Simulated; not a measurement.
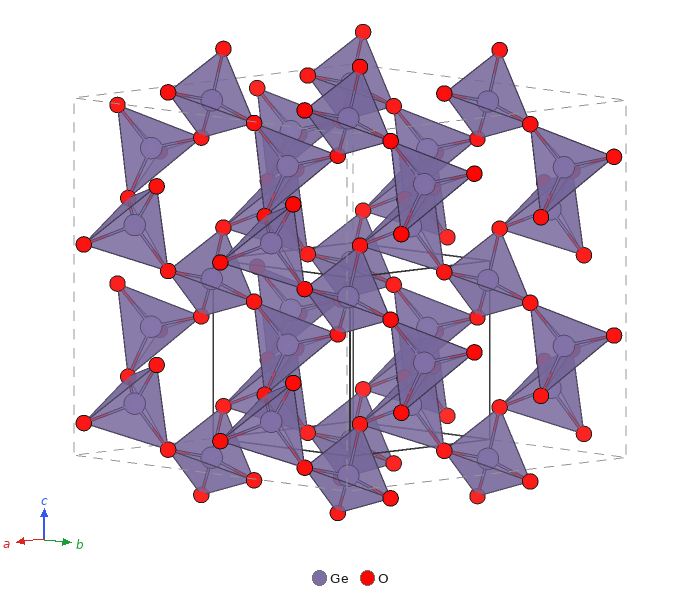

Polyhedra are drawn about Ge (bonds: Ge–O below 2 Å); other atoms are plain spheres.

The compound is GeO2 (space group P3_221, No. 154), taken as coordinates from a relaxation with DFT LDA, scalar-relativistic, plane waves, PAW.

### What figure surrounds each Ge atom, and what does it share with the other drawn polyhedra?

Ge: GeO4 tetrahedron, sharing corners with four neighbours.

### How do these polyhedra hang together as a whole?

They form a three-dimensional framework of corner-sharing tetrahedra.

### Give the Qⁿ label of each tetrahedral site (n: corners shared with another such tetrahedron).

Qⁿ labels: Ge Q⁴.

Time and hardware: the LDA cell relaxation behind this took 29 s (wall time) on 2 threads of Intel Xeon 6975P-C (Granite Rapids). Shared host; development build.
